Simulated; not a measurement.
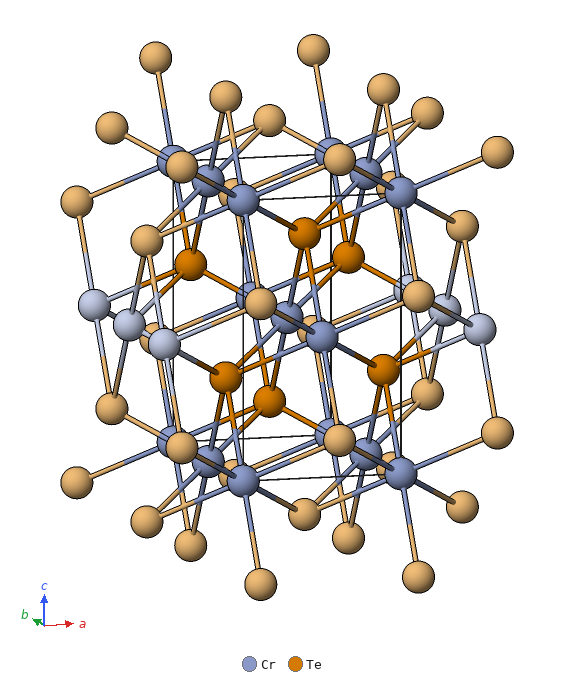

We look at a ball-and-stick model of the crystal slightly off an axis. The edges of the cell (the run's own, in a reduced setting) are marked. The first bonded neighbours in the surrounding cells are also shown, in fainter colours.

```xyz
8
Lattice="-3.7896 0.0000 0.0000 0.0000 0.0000 -5.7995 0.0000 -6.5639 0.0000" Properties=species:S:1:pos:R:3 pbc="T T T"
Cr    0.0000    0.0000    0.0000
Cr   -1.8948   -3.2819    0.0000
Cr    0.0000    0.0000   -2.8997
Cr   -1.8948   -3.2819   -2.8997
Te   -0.0002   -4.3758   -4.3496
Te   -1.8950   -1.0939   -4.3496
Te   -1.8950   -5.4700   -1.4499
Te   -0.0002   -2.1881   -1.4499
```

Method: DFT, PAW plane waves, PBE, spin-orbit; 420 eV cutoff, k-points about 0.36 Å⁻¹ apart, Fermi-Dirac smearing of 0.1 eV, spinor wavefunctions. The state is ferromagnetic. The pressure of the cell is 17 GPa.

What are the atomic charges by Bader's partition?

Answer. Cr +0.65 e; Te -0.65 e.

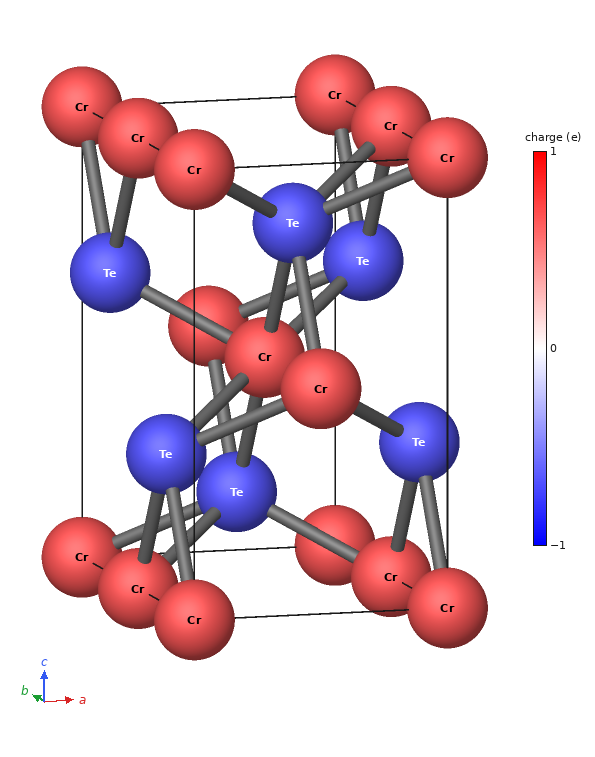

The atoms coloured by those charges.

Provenance: a structure as deposited in the Crystallography Open Database; not relaxed. It was run through an electronic-structure code as a DFT input.

At this level of theory the cell isn't at rest (compressed, at 17 GPa), so its distances can differ from those at equilibrium, the more so the softer the solid, and its magnetic state may change on relaxation.

Time and hardware: the run behind this (8 atoms in its input) took 3.9 min of wall time on 4 threads (processor not recorded). The program was a development build.
